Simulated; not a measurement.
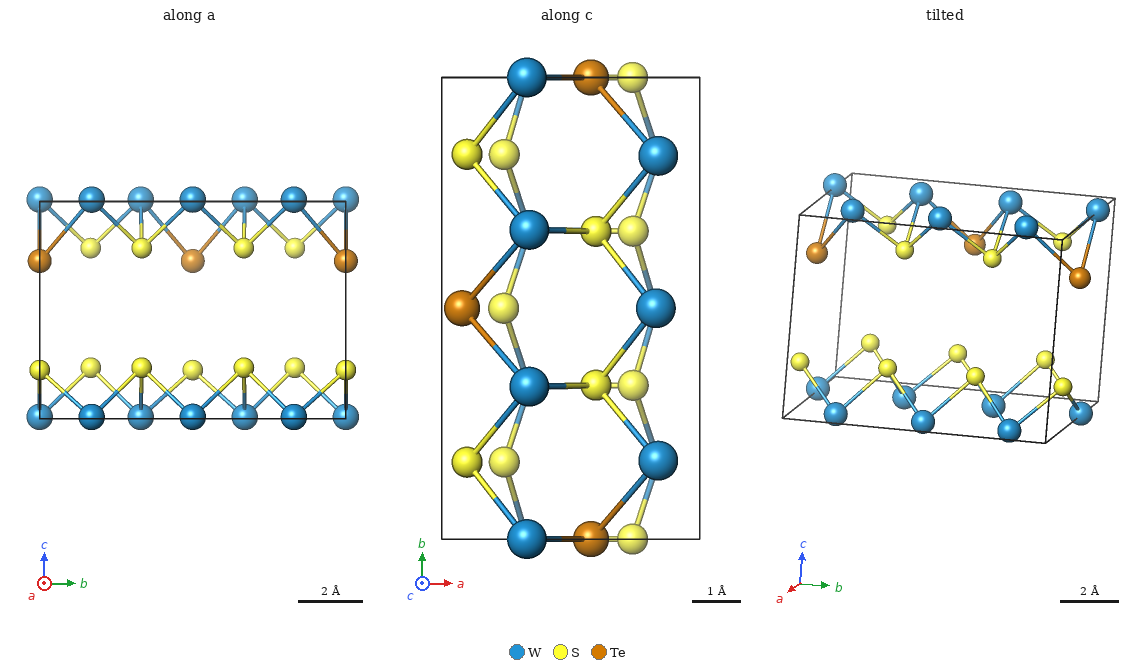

The image is a ball-and-stick drawing of a crystal, viewed along the a axis, along the c axis and slightly off an axis. Thin lines show the conventional unit cell, with boundary atoms drawn in all their periodic places.

Cell dimensions are a = 5.60 Å, b = 9.70 Å, c = 7.12 Å, α = 90.00°, β = 104.69°, γ = 90.00°.

What is the chemical formula?

TeW$_{3}$S$_{5}$. The cell holds 2 Te, 6 W, 10 S, counting shared atoms by their share.

State the lattice type.

Base-centred monoclinic.

Which of the 230 space groups is it?

Cm (No. 8).

Does the bonding give isolated units, chains, sheets or a framework?

The contacts within bonding distance build TeW3S5 layers parallel to (001).

It goes back to a structure listed in the Materials Project, with elements exchanged, so it need not be a known form of the compound. Earlier steps of the study, as a rule a relaxation of our own, may have changed the cell and positions, so they can lie some per cent off the listed ones. It was set up as input for a calculation with the program.

The run behind this (9 atoms in its input, 3 SCF iterations) was stopped at its time limit after 2.3 min of wall time on 2 threads of Intel Xeon Platinum 8488C (Sapphire Rapids), with a peak memory of 1.1 GiB. The host was shared, so the time is rough. The program was a development build.
